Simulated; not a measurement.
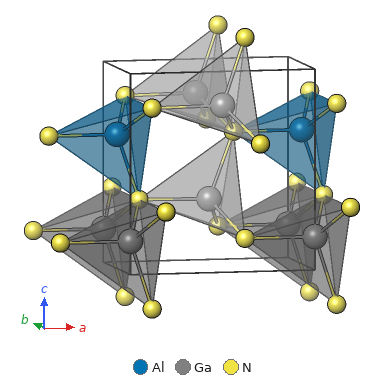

System: AlGa₃N₄, space group Pm (No. 6). The picture shows the cell.

Starting cell:
```xyz
8
Lattice="5.1424 0.0000 0.0000 0.0000 3.1650 0.0000 -0.0035 0.0000 5.4785" Properties=species:S:1:pos:R:3 pbc="T T T"
Al    0.0008    1.5825    3.6561
Ga    2.5655    1.5825    1.8349
Ga    2.5633    0.0000    4.5557
Ga    5.1411    0.0000    0.9104
N     0.6142    1.5825    1.8632
N     0.6021    0.0000    4.5273
N     3.1900    0.0000    0.9106
N     3.2437    1.5825    3.6558
```

Input of one of the runs behind the figure:
```
crystal:
  lattice:
    - [5.1423511994, 0.0, 0.0]
    - [0.0, 3.1649848, 0.0]
    - [-0.0034562398, 0.0, 5.4784942199]
  atoms:
    - { symbol: Al, position: [0.0006034217, 0.5, 0.6673576242] }
    - { symbol: Ga, position: [0.4991167032, 0.5, 0.3349195796] }
    - { symbol: Ga, position: [0.499027385, 0.0, 0.8315569997] }
    - { symbol: Ga, position: [0.9998617817, 0.0, 0.1661805294] }
    - { symbol: "N", position: [0.1196687535, 0.5, 0.3400974164] }
    - { symbol: "N", position: [0.1176459792, 0.0, 0.8263760592] }
    - { symbol: "N", position: [0.6204436396, 0.0, 0.1662162867] }
    - { symbol: "N", position: [0.6312323461, 0.5, 0.6672965048] }
basis:
  ecutwfc: 420
kpoints:
  mp_grid: { grid: [6, 8, 6] }
hamiltonian:
  xc: pbesol
scf:
  occupations: { method: gaussian, width: 0.02 }
output:
  forces: true
  stress: true
  eigenvalues: true
```

Run as:
```bash
dft run input.yaml --threads 2 --pin off --max-ram 5120MiB --backend cpu --events-out ev --progress --plain --runs-dir out
```

Calculation: energy, stress and cell of a relaxed crystal along a series of strains, atoms and what the cell freedom names relaxed within the symmetry; plane waves with PAW datasets, Γ-centred k mesh; energies extrapolated to zero smearing. Level: PBEsol, no spin polarisation.

- wave cutoff: 420 eV
- k mesh: 6×8×6
- occupations: Gaussian
- smearing width: 0.02 eV
- strain kind: biaxial in the ab plane
- cell freedom: length and tilt of c free

What does the calculation give for the energy change and band gap against strain? The strain takes the values −3.0, −1.5, 0.0, 1.5, 3.0 %.

The energy rises on both sides of the starting structure, which is therefore the lowest of these points. The energy change is 25.26 meV/atom at strain −3.0 % and 23.48 meV/atom at 3.0 %; the lowest computed point is at strain 0.0 % (0.00 meV/atom). The band gap stays open and runs from 2.520 eV at strain −3.0 % to 1.863 eV at 3.0 %.

```tsv
strain (%)	energy change (meV/atom)	band gap (eV)
-3.0	25.26	2.520
-1.5	6.24	2.455
0.0	0.00	2.359
1.5	6.00	2.127
3.0	23.48	1.863
```

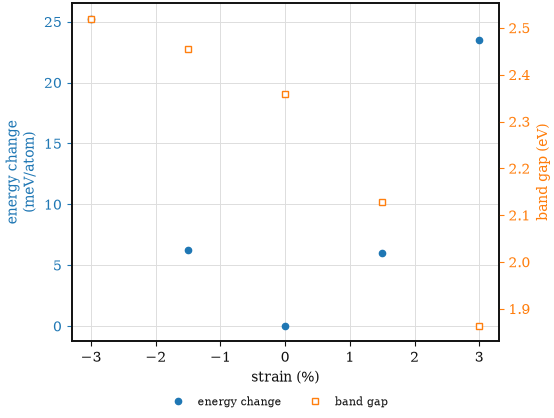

Wall time of the runs with 8 atoms in the input: PBEsol single point, 10 s; PBEsol cell relaxation (4 runs), 52 s to 1.7 min each. They ran on 2 threads of Intel Xeon Platinum 8375C (Ice Lake). Each time covers all that its run computed. The hosts were shared, and the program was a development build.
